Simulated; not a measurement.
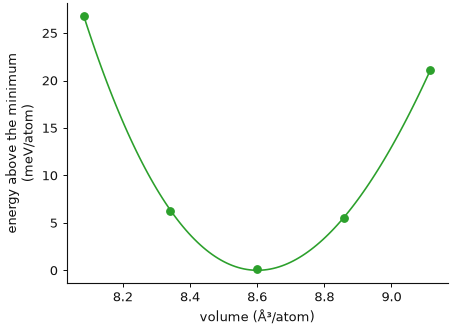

Energy above the minimum against volume for Fe₂B, space group I4/mcm (No. 140).

A third-order Birch–Murnaghan fit gives V0 = 8.60 Å³/atom, B0 = 245 GPa and B′ = 4.8. The energy above the minimum is 26.8 meV/atom at volume 8.084 Å³/atom and 21.1 meV/atom at 9.116 Å³/atom; the lowest computed point is at volume 8.600 Å³/atom (0.1 meV/atom). The solid is metallic at every point.

How it was computed, with an electronic-structure code: third-order Birch-Murnaghan fit to density functional energies at scaled volumes of the given relaxed cell, shape and atoms relaxed at each volume (as far as symmetry leaves them free); energies count from the fitted minimum; plane waves with PAW datasets, Γ-centred k mesh. Level: PBEsol, collinear spin. The state reached is ferromagnetic.

wave cutoff 420 eV; k mesh 12×12×12; occupations Gaussian; smearing width 0.1 eV.

Cell as given: a = 4.091 Å, b = 4.091 Å, c = 4.091 Å, α = 104.96°, β = 104.96°, γ = 118.93°; 6 atoms.

Wall-clock times with 6 atoms in the input, where recorded: PBEsol fixed-volume relaxation (4 runs), 1.7 to 2 min each; PBEsol cell relaxation, 2 min. They ran on 2 threads of Arm Neoverse V2. Each time covers all that its run computed. The hosts were shared, and the program was a development build.
